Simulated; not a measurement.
**Al₂Cu: single-point calculation**

System: Al₂Cu (Cm, 12 atoms in the cell).
Method: DFT r2SCAN, scalar-relativistic, plane waves, PAW, no spin polarisation.

The structure derives from a Materials Project entry. It belongs to a series of runs on one base structure; here: the crystal above the cut slid by 0.3333 of the vector 1 a1 + 1 a2 (5.734 Å). Figures and captions count atoms from 1; the log counts them from 0 in places.

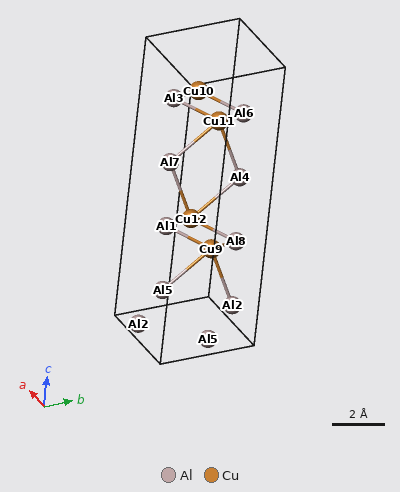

*The structure as given in the input (ball-and-stick view of the cell of the calculation, seen at an oblique angle; atoms are numbered from 1 in the order of the input). An atom can appear more than once, as a periodic image.*

Near neighbours in the periodic cell (some may lie outside the picture): Al has 4 Cu at 2.48 Å; Al has 3 Cu at 2.08 to 2.48 Å; Cu has 8 Al at 2.48 Å; Cu has 6 Al at 2.08 to 2.48 Å.

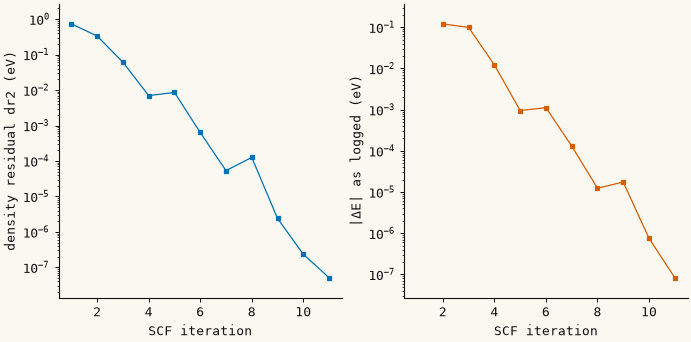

*Convergence of the self-consistent field: density residual dr2 and size of the energy change against the SCF iteration.*

The residual comes down, with one marked jump up, by a factor of about 2.5, at step 8.

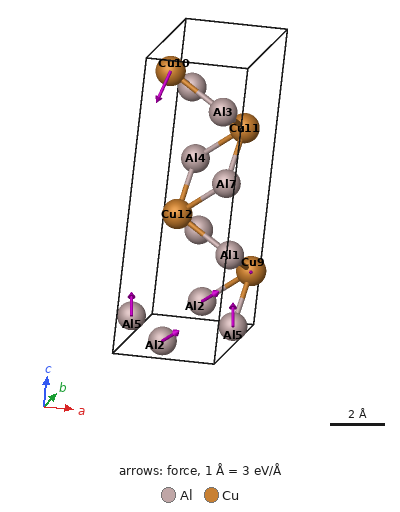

*Forces on the atoms as pink arrows (ball-and-stick view of the cell of the calculation, seen at an oblique angle; atoms are numbered from 1 in the order of the input); the smallest are left out.*

The largest act on Cu10 (3.98 eV/Å); Al2, Al5 (3.22 eV/Å). The geometry is not a stationary point of this energy.

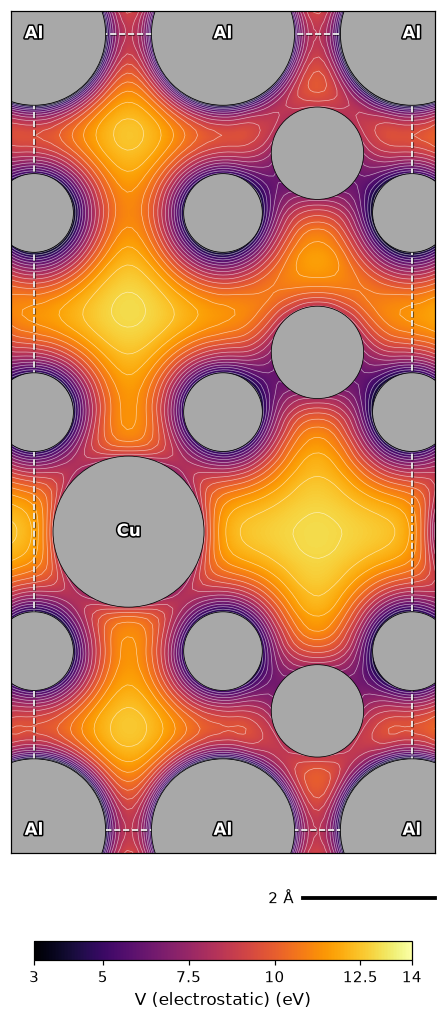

*Electrostatic potential energy of an electron on the (101̄) plane of the conventional cell. Grey discs, where drawn, cover atomic cores.*

The section cuts through Al and Cu sites. Outside the cores the potential energy rises away from the atoms and is highest about 1.8 Å from the nearest atoms; outside the discs it spans about 9 eV, and its zero is arbitrary. The plotted fields are those of the smooth pseudo-waves, so they aren't physical inside the PAW spheres.

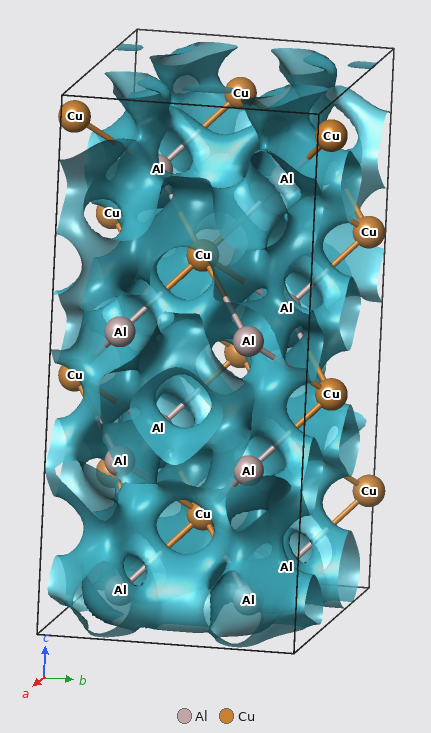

*Isosurface of the ELF at 0.5 (cyan), seen slightly off an axis. Only the valence region is drawn (cores and ρ < 0.01 e/Å³ removed). Sticks mark near contacts. The outline is the cell set on symmetry axes.*

Values along some short contacts: Al–Cu (2.08 Å): the ELF is about 0.45 at the midpoint, as expected for nearly free electrons, as in a simple metal.

These pictures come from the run below.

The input:
```yaml
crystal:
  lattice:
    - [-2.0273575171, -2.0273575171, -2.8669875149]
    - [-2.0273575171, -2.0273575171, 2.8669875149]
    - [-9.4608665893, 6.7579935475, 0.0]
  atoms:
    - { symbol: Al, position: [-0.10415625, 0.39584375, 0.3125] }
    - { symbol: Al, position: [0.47916875, -0.02083125, 0.0625] }
    - { symbol: Al, position: [-0.27080625, 0.22919375, 0.8125] }
    - { symbol: Al, position: [0.31251875, -0.18748125, 0.5625] }
    - { symbol: Al, position: [-0.02083125, 0.47916875, 0.0625] }
    - { symbol: Al, position: [0.22919375, -0.27080625, 0.8125] }
    - { symbol: Al, position: [-0.18748125, 0.31251875, 0.5625] }
    - { symbol: Al, position: [0.39584375, -0.10415625, 0.3125] }
    - { symbol: Cu, position: [-0.06249375, -0.06249375, 0.1875] }
    - { symbol: Cu, position: [0.18753125, 0.18753125, 0.9375] }
    - { symbol: Cu, position: [-0.22914375, -0.22914375, 0.6875] }
    - { symbol: Cu, position: [0.35418125, 0.35418125, 0.4375] }
basis:
  ecutwfc: 500
kpoints:
  mp_grid: { grid: [12, 12, 4] }
hamiltonian:
  xc: r2scan
scf:
  occupations: { method: gaussian, width: 0.15 }
output:
  forces: true
  stress: true
  eigenvalues: true
  write_density: true
  write_potential: true
  elf: true
  volumetric_format: npy
```

Command:
```bash
dft run input.yaml --threads 2 --pin off --max-ram 5120MiB --backend cpu --events-out ev --progress --plain --runs-dir out
```

Output:
```
Engine: dft, x86_64-unknown-linux-gnu
Pseudopotentials: kind: paw
Pseudopotential: Al, paw, valence charge 3, recommended cutoff 500 eV (meta_gga), Al.paw
Pseudopotential: Cu, paw, valence charge 19, recommended cutoff 500 eV (meta_gga), Cu.paw
Functional definition: r2SCAN
  parameter k0 = 0.174
  parameter k1 = 0.065
  parameter a1 = 4.9479
  exchange = r2scan_x(k0 = k0, k1 = k1, a1 = a1)
  correlation = r2scan_c
Crystal: 12 atoms, lattice volume = 188.541 Å³
Basis set: ecut = 500 eV, 4841 PW (Γ), exchange–correlation on 120×120×360 points (64 copies of the dense FFT grid, shifted against one another)
Bands: 62, of which v1, the nominal top of the filled ones, is band 50 counted from 1 (49 counted from 0)
Symmetry: 2 space group operations
Space group: Cm (ITA 8), of the structure as read, at distance tolerance 5.7e-5 Å
k-points: 164 of 576 (time reversal used)
Non-local potential: Al, projectors of the file, l = 0: 2, l = 1: 2, l = 2: 1
Non-local potential: Cu, projectors of the file, l = 0: 3, l = 1: 2, l = 2: 3, l = 3: 1
PAW form: soft (Blöchl's): semilocal exchange-correlation on the pseudo side does not see the compensation charge
PAW frozen core: Al, regenerated for the run's functional (the file was generated under x = pbe(κ = 0.804, μ = 0.2195149727645171), c = pbe(β = 0.06672455060314922))
PAW frozen core: Cu, regenerated for the run's functional (the file was generated under x = pbe(κ = 0.804, μ = 0.2195149727645171), c = pbe(β = 0.06672455060314922))
PAW one-centre angular grid: Al, 302 points (default); XC on 160 Gauss nodes
PAW one-centre angular grid: Cu, 590 points (default); XC on 160 Gauss nodes
Initial density: superposition of atomic densities (neutral atoms: chi_scale 0, normalization atom), corrected by the library's trained network
Initial wavefunctions: pseudopotential atomic-orbital guess
Functional: x = r2scan, c = r2scan; τ floored in thin density (d = 2e-4 eV/Å³)
SCF iter   1: F=—  HF=-30848.911930 eV  |F-HF|=—  |Δ(HF+E_count)|=         —  Δρ=2.29e-2  dr2=7.33e-1  dr2_τ=4.94e-2  ethr=1.77e-3  ⟨swp⟩=8.9  Hψ=46561  notcnv=0  defer=49
preconditioner: auto → Kerker (q_TF=auto, 2.455 Å⁻¹)  [metal: Δε(μ)=0.028 eV  Ē_g=7.827 eV  σ=0.150 eV  W_gap=0.10  n_scr=54 (ndim 8)  ℏωp=22.3 eV  f_vac=0.000  D(μ)=3.22/eV (n_scr^D=18)]
SCF iter   2: F=—  HF=-30849.032684 eV  |F-HF|=—  |Δ(HF+E_count)|=   1.21e-1  Δρ=1.85e-2  dr2=3.33e-1  dr2_τ=3.68e-3  ethr=7.33e-4  ⟨swp⟩=2.0  Hψ=17844  notcnv=0  defer=725
SCF iter   3: F=—  HF=-30848.933254 eV  |F-HF|=—  |Δ(HF+E_count)|=   9.94e-2  Δρ=4.58e-3  dr2=6.08e-2  dr2_τ=1.46e-4  ethr=3.33e-4  ⟨swp⟩=2.0  Hψ=15500  notcnv=0  defer=725
SCF iter   4: F=—  HF=-30848.921073 eV  |F-HF|=—  |Δ(HF+E_count)|=   1.22e-2  Δρ=2.34e-3  dr2=6.96e-3  dr2_τ=6.48e-5  ethr=6.08e-5  ⟨swp⟩=2.0  Hψ=17414  notcnv=0  defer=722
SCF iter   5: F=—  HF=-30848.922027 eV  |F-HF|=—  |Δ(HF+E_count)|=   9.54e-4  Δρ=2.57e-3  dr2=8.56e-3  dr2_τ=5.45e-5  ethr=6.96e-6  ⟨swp⟩=2.0  Hψ=17654  notcnv=0  defer=722
SCF iter   6: F=—  HF=-30848.920902 eV  |F-HF|=—  |Δ(HF+E_count)|=   1.12e-3  Δρ=4.37e-4  dr2=6.36e-4  dr2_τ=3.87e-6  ethr=6.96e-6  ⟨swp⟩=2.0  Hψ=15268  notcnv=0  defer=722
SCF iter   7: F=—  HF=-30848.920771 eV  |F-HF|=—  |Δ(HF+E_count)|=   1.31e-4  Δρ=2.28e-4  dr2=5.34e-5  dr2_τ=2.94e-7  ethr=6.36e-7  ⟨swp⟩=3.0  Hψ=15324  notcnv=0  defer=722
SCF iter   8: F=—  HF=-30848.920783 eV  |F-HF|=—  |Δ(HF+E_count)|=   1.24e-5  Δρ=3.20e-4  dr2=1.26e-4  dr2_τ=5.86e-7  ethr=5.34e-8  ⟨swp⟩=2.0  Hψ=17509  notcnv=0  defer=722
SCF iter   9: F=—  HF=-30848.920766 eV  |F-HF|=—  |Δ(HF+E_count)|=   1.75e-5  Δρ=3.98e-5  dr2=2.39e-6  dr2_τ=2.13e-8  ethr=5.34e-8  ⟨swp⟩=2.0  Hψ=17293  notcnv=0  defer=722
SCF iter  10: F=—  HF=-30848.920767 eV  |F-HF|=—  |Δ(HF+E_count)|=   7.56e-7  Δρ=9.88e-6  dr2=2.34e-7  dr2_τ=1.07e-9  ethr=2.39e-9  ⟨swp⟩=2.0  Hψ=15038  notcnv=0  defer=722
SCF iter  11: F=-30848.920767 eV  HF=-30848.920767 eV  |F-HF|=3.32e-8  |Δ(HF+E_count)|=   8.34e-8  Δρ=4.95e-6  dr2=5.11e-8  dr2_τ=2.59e-10  ethr=1.00e-10  ⟨swp⟩=14.8  Hψ=70243  notcnv=0
SCF 1 converged in 11 iterations: F = -30848.920767 eV  dr2 = 5.11e-8
  greatest PAW one-centre occupation: 1.000 electrons in one spin orbital (limit 2), on the Cu atom at site 8 (counted from 0), in its partial waves of l = 0
SCF converged after 11 iterations
Free energy (F): -30848.920767 eV
Harris-Foulkes:  -30848.920767 eV  (|F-HF|=3.32e-8)
Internal energy: -30848.884824 eV  (E = F + TS)
E sigma→0 (E₀):  -30848.902795 eV
Entropy (-TS):   -0.035942 eV (-2.995 meV/atom)
Fermi energy:    9.414620 eV
--- Per-component energies (eV) ---
  E_band       = -2075.713510
  E_kinetic    = 1388.337256
  E_local      = -23795.394745  (includes V_loc(G=0)·N_el)
  E_nonlocal   = 1622.869515
  E_hartree    = 10678.083914
  E_xc         = -635.661130
  E_vxc        = -760.763595  (∫ρ·V_xc dr)
  E_paw        = -10467.172567  (= ΣΔE_a)
  E_vpaw       = -1935.671699  (= ΣTr[D̂ρ^β])
  E_aug_tail   = 0.000584  (compensation charges beyond the density's cutoff)
  E_vtau       = 48.752262  (kinetic-family band-sum trace: ∫τ·v_τ [+ j·A + Jᵃ·Aᵃ] dr)
  E_ewald      = -9638.262357
  E_core_change = -1.685296  (= ΣΔE_core)
  E_smearing   = -0.035942  (= −TS)
  E_closure    = -0.000000  (closes the sum)
  Σ components = -30848.920767   (vs F -30848.920767, Δ=0.00e0)
--- Forces (eV/Å), atoms counted from 1 ---
  atom   1  Al    -0.01203503    -0.01370326    -0.06222438
  atom   2  Al    -2.11570711     0.52071453    -2.37582963
  atom   3  Al     0.00952992     0.11061661    -0.00458582
  atom   4  Al     0.01768510     0.00319328     0.00569542
  atom   5  Al    -2.11570711     0.52071453     2.37582963
  atom   6  Al     0.00952992     0.11061661     0.00458582
  atom   7  Al     0.01768510     0.00319328    -0.00569542
  atom   8  Al    -0.01203503    -0.01370326     0.06222438
  atom   9  Cu     0.33905176    -0.20968781     0.00000000
  atom  10  Cu     3.82592008    -1.09346446     0.00000000
  atom  11  Cu     0.01209722     0.14648609     0.00000000
  atom  12  Cu     0.02399055    -0.08494154     0.00000000
  max |Σ_I F_I| component: 3.46e-5 eV/Å
--- Stress (GPa, compression-positive) ---
        6.237499      -1.439147       0.000000
       -1.439147      -2.266463       0.000000
        0.000000       0.000000       5.858446
  P = ⅓ Tr σ = 3.2765 GPa (32.765 kbar)
--- Band table (eV; the first three rows and the last of 164) ---
  k-point 0: bands = ["-108.7312", "-108.4871", "-108.3662", "-108.3648", "-64.6207", "-64.5984", "-64.3893", "-64.2881", "-64.2838", "-64.2658", "-64.1599", "-64.1575", "-64.1575", "-64.1571", "-64.1457", "-64.1412", "-1.5232", "-0.3552", "-0.2952", "2.8313", "3.1231", "3.9470", "4.1027", "4.2464", "4.2693", "4.4071", "4.5273", "4.5805", "4.7018", "4.7123", "4.8578", "4.9191", "4.9770", "4.9940", "5.0716", "5.1165", "5.1763", "5.2031", "5.3086", "5.3919", "5.5713", "7.5113", "7.5816", "7.7035", "7.8556", "8.7997", "9.1616", "9.4005", "9.8274", "10.1190", "10.4215", "10.5578", "10.6012", "11.4157", "11.6102", "11.6768", "11.9267", "12.2602", "12.6752", "14.1180", "14.3831", "14.7642"]
  k-point 1: bands = ["-108.7312", "-108.4871", "-108.3662", "-108.3648", "-64.6207", "-64.5984", "-64.3893", "-64.2881", "-64.2838", "-64.2658", "-64.1599", "-64.1575", "-64.1575", "-64.1571", "-64.1457", "-64.1412", "-1.4519", "-0.8358", "0.3273", "2.0021", "3.8488", "3.9377", "4.1255", "4.2404", "4.3151", "4.3929", "4.5284", "4.5866", "4.7180", "4.7218", "4.8372", "4.8727", "4.9115", "5.0124", "5.1081", "5.1253", "5.1886", "5.2055", "5.3086", "5.3919", "5.7383", "7.3194", "7.3462", "7.6422", "8.0131", "8.2499", "9.1543", "9.3777", "10.1202", "10.2946", "10.3211", "10.8168", "10.9830", "11.2879", "11.3839", "11.8425", "12.2007", "12.4121", "12.8303", "13.4034", "13.8678", "15.1245"]
  k-point 2: bands = ["-108.7312", "-108.4871", "-108.3662", "-108.3648", "-64.6207", "-64.5984", "-64.3893", "-64.2881", "-64.2838", "-64.2658", "-64.1599", "-64.1575", "-64.1575", "-64.1571", "-64.1457", "-64.1412", "-1.2970", "-1.1373", "1.0754", "1.1443", "3.9297", "4.1100", "4.1513", "4.2305", "4.3786", "4.4889", "4.5611", "4.5932", "4.7017", "4.7413", "4.8163", "4.8274", "4.8615", "4.9756", "5.1355", "5.1555", "5.1938", "5.2051", "5.3085", "5.3919", "6.3366", "6.4608", "7.2246", "7.4154", "8.3169", "8.5113", "8.8395", "9.0412", "10.0301", "10.5926", "10.6691", "10.7159", "11.2432", "11.4004", "11.6445", "11.8983", "12.2503", "12.2763", "13.2296", "13.2304", "13.5196", "14.2549"]
  k-point 163: bands = ["-108.7312", "-108.4871", "-108.3662", "-108.3648", "-64.6207", "-64.5985", "-64.3894", "-64.2881", "-64.2839", "-64.2659", "-64.1599", "-64.1576", "-64.1575", "-64.1572", "-64.1458", "-64.1413", "2.4119", "2.9435", "2.9957", "3.1021", "3.3521", "3.3888", "3.4324", "3.5359", "3.5961", "3.9375", "3.9551", "4.1093", "4.3345", "4.7741", "4.8063", "4.9754", "5.0254", "5.0690", "5.1081", "5.2302", "5.2334", "5.2367", "5.3081", "5.3232", "5.4412", "5.4606", "5.4688", "5.5096", "5.8058", "6.3638", "6.4702", "6.5665", "6.8038", "6.9699", "7.0327", "8.4437", "9.2205", "11.0808", "11.2041", "11.3279", "12.2553", "12.3925", "13.1529", "13.5594", "15.5113", "15.6988"]
```

Results in brief:

| quantity | value |
| --- | --- |
| outcome | converged |
| space group (tolerance 0.01 Å) | Cm (8) |
| electrons treated | 100 |
| free energy | −30848.9208 eV |
| Fermi energy | 9.415 eV |
| gap on the k-point mesh | none (metallic) |
| pressure | 3.28 GPa |
| largest force (length of the vector) | 3.979 eV/Å |
| hardware | 2 threads of Oxide Virtual Turin-like (Zen 5), 32 GiB of memory available, shared host |
| wall time | 2.2 min (CPU time 4.3 min) |
| peak memory | 1.9 GiB |
